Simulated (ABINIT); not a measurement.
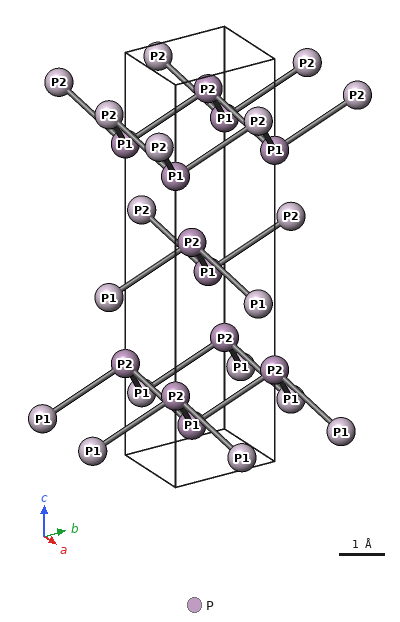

The input geometry (ball-and-stick view of the cell 3 times as large as that of the calculation, set on its symmetry axes, seen slightly off an axis; neighbours outside the cell are drawn fainter; atoms are numbered from 1 in the order of the input).

Geometry relaxation of P (part 1 of 4)

System: P (R-3m, 2 atoms in the cell).
Method: Kohn-Sham DFT of a periodic cell, LDA, PseudoDojo NC SR LDA v0.4.1 standard, no spin polarisation (ABINIT 10.8.3).

The structure derives from a Materials Project entry.

Output
```
.Version 10.8.3 of ABINIT
 Symmetries : space group R-3 m (#166); Bravais hR (rhombohedral)
================================================================================
 Values of the parameters that define the memory need of the present run
     intxc =       0    ionmov =       2      iscf =       7    lmnmax =       6
     lnmax =       6     mgfft =      36  mpssoang =       3    mqgrid =    3001
     natom =       2  nloc_mem =       1    nspden =       1   nspinor =       1
    nsppol =       1      nsym =      12    n1xccc =    2501    ntypat =       1
    occopt =       3   xclevel =       1
       mpw =        1554          nfft =       46656          nkpt =          44
================================================================================
================================================================================

--------------------------------------------------------------------------------
------------- Echo of variables that govern the present computation ------------
--------------------------------------------------------------------------------
 -outvars: echo values of preprocessed input variables --------
            acell      7.0112999343E+00  7.0112999343E+00  7.0112999341E+00 Bohr
              amu      3.09737620E+01
          chkprim           0
      chksymtnons           0
          dilatmx      1.08000000E+00
             ecut      2.40000000E+01 Hartree
           ecutsm      5.00000000E-01 Hartree
           ionmov           2
              ixc           7
         kptrlatt        7    0    0      0    7    0      0    0    7
          kptrlen      4.56560714E+01
            natom           2
            nband           9
            ngfft          36      36      36
             nkpt          44
            nstep          80
             nsym          12
            ntime          50
           ntypat           1
           occopt           3
          optcell           2
           prtden           0
        prtebands           0
           prteig           0
            prtwf           0
            rprim      4.6512743510E-01  2.6854144990E-01  8.4352946530E-01
                      -4.6512743510E-01  2.6854144990E-01  8.4352946530E-01
                       0.0000000000E+00 -5.3708289970E-01  8.4352946530E-01
          spgroup         166
           tolmxf      2.00000000E-05
           tolsym      1.00000000E-06
           tolvrs      1.00000000E-12
           tsmear      1.83747000E-03 Hartree
            typat      1  1
           xangst     -3.0719389863E-16  3.2828250166E-10  7.2569744775E+00
                      -1.9010287082E-18  9.6447869213E-11  2.1320655587E+00
            xcart     -5.8051233596E-16  6.2036402007E-10  1.3713694265E+01
                      -3.5924236161E-18  1.8226005824E-10  4.0290199884E+00
             xred      7.7291975000E-01  7.7291975000E-01  7.7291975000E-01
                       2.2708025000E-01  2.2708025000E-01  2.2708025000E-01
            znucl       15.00000

================================================================================

 chkinp: Checking input parameters for consistency.

================================================================================
== DATASET  1 ==================================================================

--- !DatasetInfo
iteration_state: {dtset: 1, }
dimensions: {natom: 2, nkpt: 44, mband: 9, nsppol: 1, nspinor: 1, nspden: 1, mpw: 1554, }
cutoff_energies: {ecut:  24.0, pawecutdg:  -1.0, }
electrons: {nelect:   1.00000000E+01, charge:   0.00000000E+00, occopt:   3.00000000E+00, tsmear:   1.83747000E-03, }
meta: {optdriver: 0, ionmov: 2, optcell: 2, iscf: 7, paral_kgb: 0, }
...

 Exchange-correlation functional for the present dataset will be:
  LDA: Perdew-Wang 92 LSD fit to Ceperley-Alder data - ixc=7
  J.P.Perdew and Y.Wang, PRB 45, 13244 (1992)

 Real(R)+Recip(G) space primitive vectors, cartesian coordinates (Bohr,Bohr^-1):
 R(1)=  3.2611480  1.8828247  5.9142381  G(1)=  0.1533202  0.0885195  0.0563612
 R(2)= -3.2611480  1.8828247  5.9142381  G(2)= -0.1533202  0.0885195  0.0563612
 R(3)=  0.0000000 -3.7656493  5.9142381  G(3)=  0.0000000 -0.1770390  0.0563612
 Unit cell volume ucvol=  2.1788655E+02 bohr^3
 Angles (23,13,12)=  5.54369395E+01  5.54369395E+01  5.54369395E+01 degrees

 getcut: wavevector=  0.0000  0.0000  0.0000  ngfft=  36  36  36
         ecut(hartree)=     27.994   => boxcut(ratio)=   2.15613

--- Pseudopotential description ------------------------------------------------
- pspini: atom type   1  psp file is ./P.upf
  15.00000   5.00000  180309                  znucl, zion, pspdat
12 -1012 2 -1 1298                            pspcod,pspxc,lmax,lloc,mmax
     nproj     2     2     2

   1.40632654E+02                                ecore*ucvol(ha*bohr**3)
--------------------------------------------------------------------------------

================================================================================

=== [ionmov= 2] Broyden-Fletcher-Goldfarb-Shanno method (forces)
================================================================================

--- Iteration: ( 1/50) Internal Cycle: (1/1)
--------------------------------------------------------------------------------

---SELF-CONSISTENT-FIELD CONVERGENCE--------------------------------------------

--- !BeginCycle
iteration_state: {dtset: 1, itime: 1, icycle: 1, }
solver: {iscf: 7, nstep: 80, nline: 4, wfoptalg: 0, }
tolerances: {tolvrs: 1.00E-12, }
...

     iter   Etot(hartree)      deltaE(h)  residm     vres2
 ETOT  1  -13.904778934853    -1.390E+01 4.989E-02 2.427E+00
 ETOT  2  -13.911448780404    -6.670E-03 5.994E-03 2.074E-02
 ETOT  3  -13.911451081502    -2.301E-06 7.568E-04 3.566E-04
 ETOT  4  -13.911451111781    -3.028E-08 4.636E-04 1.036E-05
 ETOT  5  -13.911451112712    -9.306E-10 6.458E-04 3.155E-07
 ETOT  6  -13.911451112743    -3.129E-11 3.316E-04 1.244E-09
 ETOT  7  -13.911451112743    -1.652E-13 2.789E-04 2.923E-12
 ETOT  8  -13.911451112743    -1.066E-13 1.397E-04 3.484E-14

 At SCF step    8       vres2   =  3.48E-14 < tolvrs=  1.00E-12 =>converged.

 Cartesian components of stress tensor (hartree/bohr^3)
  sigma(1 1)=  9.35075914E-05  sigma(3 2)= -2.26192535E-13
  sigma(2 2)=  9.35075914E-05  sigma(3 1)=  0.00000000E+00
  sigma(3 3)=  1.54540675E-04  sigma(2 1)=  0.00000000E+00

--- !ResultsGS
iteration_state: {dtset: 1, itime: 1, icycle: 1, }
comment   : Summary of ground state results
lattice_vectors:
- [  3.2611480,   1.8828247,   5.9142381, ]
- [ -3.2611480,   1.8828247,   5.9142381, ]
- [  0.0000000,  -3.7656493,   5.9142381, ]
lattice_lengths: [   7.01130,    7.01130,    7.01130, ]
lattice_angles: [ 55.437,  55.437,  55.437, ] # degrees, (23, 13, 12)
lattice_volume:   2.1788655E+02
convergence: {deltae: -1.066E-13, res2:  3.484E-14, residm:  1.397E-04, diffor: null, }
etotal    :  -1.39114511E+01
entropy   :   0.00000000E+00
fermie    :   3.01648823E-01
cartesian_stress_tensor: # hartree/bohr^3
- [  9.35075914E-05,   0.00000000E+00,   0.00000000E+00, ]
- [  0.00000000E+00,   9.35075914E-05,  -2.26192535E-13, ]
- [  0.00000000E+00,  -2.26192535E-13,   1.54540675E-04, ]
pressure_GPa:  -3.3496E+00
xred      :
- [  7.7292E-01,   7.7292E-01,   7.7292E-01,  P]
- [  2.2708E-01,   2.2708E-01,   2.2708E-01,  P]
cartesian_forces: # hartree/bohr
- [  1.57771283E-19,   7.16232623E-14,  -2.53796569E-03, ]
- [ -1.57771283E-19,  -7.16232623E-14,   2.53796569E-03, ]
force_length_stats: {min:   2.53796569E-03, max:   2.53796569E-03, mean:   2.53796569E-03, }
...

 Integrated electronic density in atomic spheres:
 ------------------------------------------------
 Atom  Sphere_radius  Integrated_density
    1        2.00000          2.73807145
    2        2.00000          2.73807145

---OUTPUT-----------------------------------------------------------------------

 Cartesian coordinates (xcart) [bohr]
 -5.80512335959521E-16  6.20364020071417E-10  1.37136942652588E+01
 -3.59242361607724E-18  1.82260058239582E-10  4.02901998839922E+00
 Reduced coordinates (xred)
  7.72919750000000E-01  7.72919750000000E-01  7.72919750000000E-01
  2.27080250000000E-01  2.27080250000000E-01  2.27080250000000E-01
 Cartesian forces (fcart) [Ha/bohr]; max,rms= 2.53797E-03 1.46530E-03 (free atoms)
  1.57771283216888E-19  7.16232623385512E-14 -2.53796569132969E-03
 -1.57771283216888E-19 -7.16232623385512E-14  2.53796569132969E-03
 Gradient of E wrt nuclear positions in reduced coordinates (gred)
  1.50101333489501E-02  1.50101333489501E-02  1.50101333489501E-02
 -1.50101333489501E-02 -1.50101333489501E-02 -1.50101333489501E-02
 Scale of Primitive Cell (acell) [bohr]
  7.01129993426182E+00  7.01129993426182E+00  7.01129993407285E+00
 Real space primitive translations (rprimd) [bohr]
  3.26114795514000E+00  1.88282465003044E+00  5.91423808460580E+00
 -3.26114795514000E+00  1.88282465003044E+00  5.91423808460580E+00
  0.00000000000000E+00 -3.76564929925826E+00  5.91423808444639E+00
 Unitary Cell Volume (ucvol) [Bohr^3]=  2.17886554915697E+02
 Angles (23,13,12)= [degrees]
  5.54369394823087E+01  5.54369394823087E+01  5.54369394808957E+01
 Lengths [Bohr]
  7.01129993435438E+00  7.01129993435438E+00  7.01129993400085E+00
 Stress tensor in cartesian coordinates (strten) [Ha/bohr^3]
  9.35075913976922E-05  0.00000000000000E+00  0.00000000000000E+00
  0.00000000000000E+00  9.35075914118887E-05 -2.26192534828853E-13
  0.00000000000000E+00 -2.26192534828853E-13  1.54540674703650E-04
 Total energy (etotal) [Ha]= -1.39114511127432E+01

--- Iteration: ( 2/50) Internal Cycle: (1/1)
--------------------------------------------------------------------------------

---SELF-CONSISTENT-FIELD CONVERGENCE--------------------------------------------

--- !BeginCycle
iteration_state: {dtset: 1, itime: 2, icycle: 1, }
solver: {iscf: 7, nstep: 80, nline: 4, wfoptalg: 0, }
tolerances: {tolvrs: 1.00E-12, }
...

     iter   Etot(hartree)      deltaE(h)  residm     vres2
 ETOT  1  -13.911704249726    -1.391E+01 1.006E-02 4.820E-02
 ETOT  2  -13.911709847657    -5.598E-06 9.991E-05 1.047E-03
 ETOT  3  -13.911709945160    -9.750E-08 1.917E-03 5.007E-05
 ETOT  4  -13.911709950191    -5.031E-09 7.045E-06 5.570E-07
 ETOT  5  -13.911709950236    -4.521E-11 3.118E-05 5.968E-09
 ETOT  6  -13.911709950237    -5.045E-13 2.095E-06 1.036E-10
 ETOT  7  -13.911709950236     5.329E-14 8.431E-07 3.111E-13

 At SCF step    7       vres2   =  3.11E-13 < tolvrs=  1.00E-12 =>converged.

 Cartesian components of stress tensor (hartree/bohr^3)
  sigma(1 1)=  6.95005763E-05  sigma(3 2)= -2.28982226E-13
  sigma(2 2)=  6.95005763E-05  sigma(3 1)=  0.00000000E+00
  sigma(3 3)=  1.31886797E-04  sigma(2 1)=  0.00000000E+00

--- !ResultsGS
iteration_state: {dtset: 1, itime: 2, icycle: 1, }
comment   : Summary of ground state results
lattice_vectors:
- [  3.2519997,   1.8775429,   5.8868184, ]
- [ -3.2519997,   1.8775429,   5.8868184, ]
- [  0.0000000,  -3.7550858,   5.8868184, ]
lattice_lengths: [   6.98250,    6.98250,    6.98250, ]
lattice_angles: [ 55.516,  55.516,  55.516, ] # degrees, (23, 13, 12)
lattice_volume:   2.1566132E+02
convergence: {deltae:  5.329E-14, res2:  3.111E-13, residm:  8.431E-07, diffor: null, }
etotal    :  -1.39117100E+01
entropy   :   0.00000000E+00
fermie    :   3.06260958E-01
cartesian_stress_tensor: # hartree/bohr^3
- [  6.95005763E-05,   0.00000000E+00,   0.00000000E+00, ]
- [  0.00000000E+00,   6.95005763E-05,  -2.28982226E-13, ]
- [  0.00000000E+00,  -2.28982226E-13,   1.31886797E-04, ]
pressure_GPa:  -2.6566E+00
xred      :
- [  7.7278E-01,   7.7278E-01,   7.7278E-01,  P]
- [  2.2722E-01,   2.2722E-01,   2.2722E-01,  P]
cartesian_forces: # hartree/bohr
- [  1.12272991E-18,   9.76881949E-14,  -3.46154544E-03, ]
- [ -1.12272991E-18,  -9.76881949E-14,   3.46154544E-03, ]
force_length_stats: {min:   3.46154544E-03, max:   3.46154544E-03, mean:   3.46154544E-03, }
...

 Integrated electronic density in atomic spheres:
 ------------------------------------------------
 Atom  Sphere_radius  Integrated_density
    1        2.00000          2.74981135
    2        2.00000          2.74981135

---OUTPUT-----------------------------------------------------------------------

 Cartesian coordinates (xcart) [bohr]
 -5.54257371242112E-16  6.17374499314383E-10  1.36475883592024E+01
 -4.72920936993399E-16  1.81529464078906E-10  4.01286676350059E+00
 Reduced coordinates (xred)
  7.72776707303429E-01  7.72776707303429E-01  7.72776707303429E-01
  2.27223292696571E-01  2.27223292696571E-01  2.27223292696571E-01
 Cartesian forces (fcart) [Ha/bohr]; max,rms= 3.46155E-03 1.99852E-03 (free atoms)
  1.12272991167030E-18  9.76881949275943E-14 -3.46154544080821E-03
 -1.12272991167030E-18 -9.76881949275943E-14  3.46154544080821E-03
 Gradient of E wrt nuclear positions in reduced coordinates (gred)
  2.03774893041968E-02  2.03774893041968E-02  2.03774893041968E-02
 -2.03774893041968E-02 -2.03774893041968E-02 -2.03774893041968E-02
 Scale of Primitive Cell (acell) [bohr]
  6.98249954568849E+00  6.98249954568849E+00  6.98249954533614E+00
 Real space primitive translations (rprimd) [bohr]
  3.25199969242500E+00  1.87754289808810E+00  5.88681837428730E+00
 -3.25199969242500E+00  1.87754289808810E+00  5.88681837428730E+00
  0.00000000000000E+00 -3.75508579537729E+00  5.88681837412835E+00
 Unitary Cell Volume (ucvol) [Bohr^3]=  2.15661316222601E+02
 Angles (23,13,12)= [degrees]
  5.55156983953707E+01  5.55156983953707E+01  5.55156983939541E+01
 Lengths [Bohr]
  6.98249954568849E+00  6.98249954568849E+00  6.98249954533614E+00
 Stress tensor in cartesian coordinates (strten) [Ha/bohr^3]
  6.95005762963415E-05  0.00000000000000E+00  0.00000000000000E+00
  0.00000000000000E+00  6.95005763107106E-05 -2.28982226009208E-13
  0.00000000000000E+00 -2.28982226009208E-13  1.31886796568912E-04
 Total energy (etotal) [Ha]= -1.39117099502365E+01

 Difference of energy with previous step (new-old):
           Absolute (Ha)=-2.58837E-04
           Relative     =-1.86059E-05

--- Iteration: ( 3/50) Internal Cycle: (1/1)
--------------------------------------------------------------------------------

---SELF-CONSISTENT-FIELD CONVERGENCE--------------------------------------------

--- !BeginCycle
iteration_state: {dtset: 1, itime: 3, icycle: 1, }
solver: {iscf: 7, nstep: 80, nline: 4, wfoptalg: 0, }
tolerances: {tolvrs: 1.00E-12, }
...

     iter   Etot(hartree)      deltaE(h)  residm     vres2
 ETOT  1  -13.912215229116    -1.391E+01 5.596E-01 9.447E-01
 ETOT  2  -13.912321802829    -1.066E-04 2.954E-05 2.122E-02
 ETOT  3  -13.912323558781    -1.756E-06 8.053E-06 4.854E-04
 ETOT  4  -13.912323601131    -4.235E-08 1.154E-05 6.849E-06
 ETOT  5  -13.912323601739    -6.081E-10 2.686E-06 4.979E-08
 ETOT  6  -13.912323601743    -3.412E-12 4.220E-06 7.187E-10
 ETOT  7  -13.912323601743    -9.237E-14 9.480E-07 3.181E-12
 ETOT  8  -13.912323601743     1.066E-14 1.553E-06 3.778E-14

 At SCF step    8       vres2   =  3.78E-14 < tolvrs=  1.00E-12 =>converged.
```

Run time: the LDA cell relaxation behind this (2 atoms in its input) took 2.2 min (wall time) on one thread of Arm Neoverse V2. Command: `abinit run.abi > log 2>&1`. The host was shared, so the time is rough.
